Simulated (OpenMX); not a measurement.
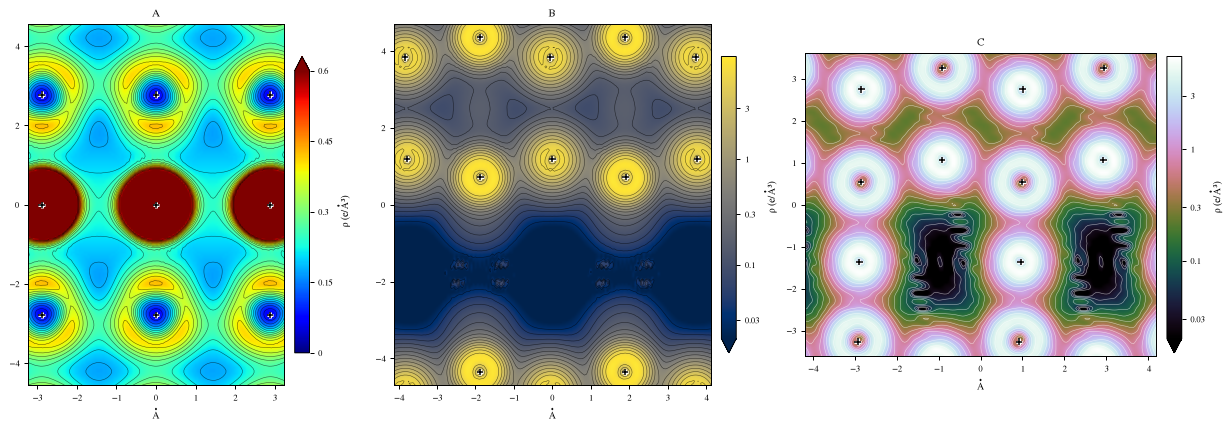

The valence charge density (pseudo) of 3 systems, each on a plane through atoms (crosses mark nuclei in the plane).

All numbers below come from OpenMX 3.8.5, Kohn-Sham DFT of a periodic cell, PBE, OpenMX 2013 PBE set.

System 1: TiO₂, the (011̄) plane of the conventional cell. Space group P1; a structure from a database of computed crystals, not necessarily the ambient phase; changed on purpose from its base cell (atoms moved at random by about 0.05 A); not relaxed (largest force 1.7 eV/Å); computed pressure about 5 GPa in this cell.

```cif
data_structure
_symmetry_space_group_name_H-M 'P 1'
_symmetry_Int_Tables_number 1
_cell_length_a 3.7751
_cell_length_b 6.4359
_cell_length_c 6.4359
_cell_angle_alpha 85.066
_cell_angle_beta 72.945
_cell_angle_gamma 72.945
_cell_volume 142.92
loop_
_atom_site_label
_atom_site_type_symbol
_atom_site_fract_x
_atom_site_fract_y
_atom_site_fract_z
_atom_site_occupancy
Ti1 Ti 0.00218 0.28913 0.70385 1
Ti2 Ti 0.29239 0.71114 0.70652 1
Ti3 Ti 0.71545 0.28760 0.29320 1
Ti4 Ti 0.98119 0.71130 0.29315 1
O1 O 0.83957 0.64969 0.64798 1
O2 O 0.15885 0.00162 0.67948 1
O3 O 0.48944 0.64758 0.35118 1
O4 O 0.82888 0.32503 0.00789 1
O5 O 0.15309 0.68303 0.99446 1
O6 O 0.51694 0.34956 0.64463 1
O7 O 0.83979 0.00170 0.32513 1
O8 O 0.15709 0.34602 0.34294 1
```

System 2: Ta₂O₅, the (010) plane of the conventional cell. Space group P2/m; a structure from a database of computed crystals, not necessarily the ambient phase.

```
Ta O
1.0
     3.84141    0.00000    0.00000
     0.00000    3.86272    0.00000
    -1.81894    0.00000    6.52896
Ta O
2 5
Direct
  0.35047 0.00000 0.20869
  0.64953 0.00000 0.79131
  0.50000 0.00000 0.50000
  0.81024 0.00000 0.12938
  0.18976 0.00000 0.87062
  0.33788 0.50000 0.20167
  0.66212 0.50000 0.79833
```

System 3: TiSi₂, the (010) plane of the conventional cell. Space group Immm; a structure from a database of computed crystals, not necessarily the ambient phase; computed pressure about 8 GPa in this cell.

```yaml
crystal:
  lattice:
    - [2.88683, 0.00000, 0.00000]
    - [0.00000, 3.35577, 0.00000]
    - [0.00000, 0.00000, 8.42417]
  atoms:
    - { symbol: Ti, position: [0.00000, 0.00000, 0.00000] }
    - { symbol: Ti, position: [0.50000, 0.50000, 0.50000] }
    - { symbol: Si, position: [0.00000, 0.00000, 0.67008] }
    - { symbol: Si, position: [0.50000, 0.50000, 0.17008] }
    - { symbol: Si, position: [0.00000, 0.00000, 0.32992] }
    - { symbol: Si, position: [0.50000, 0.50000, 0.82992] }
```

### Match each panel to its system.

Panel A is system 3, TiSi₂: the plane holds Ti and Si. Ti–Ti (2.89 Å): the density is about 0.24 e/Å³ at the midpoint. Panel B is system 1, TiO₂: the plane holds Ti and O. Ti–O (1.91 Å): ρ at the midpoint is about 0.76 e/Å³. Panel C is system 2, Ta₂O₅: the plane holds Ta and O. Ta–O (1.90 Å): ρ at the midpoint is about 1 e/Å³.

Wall times: PBE band structure (3 atoms), 1.9 min; PBE single point (2 runs, 7 to 12 atoms), 5.1 to 23 min each. They ran on one thread of Arm Neoverse V1. Launch command of the longest: `openmx TiO2.dat -nt 1 > TiO2.std`. Each time covers all that its run computed. The hosts were shared, so the times are rough.
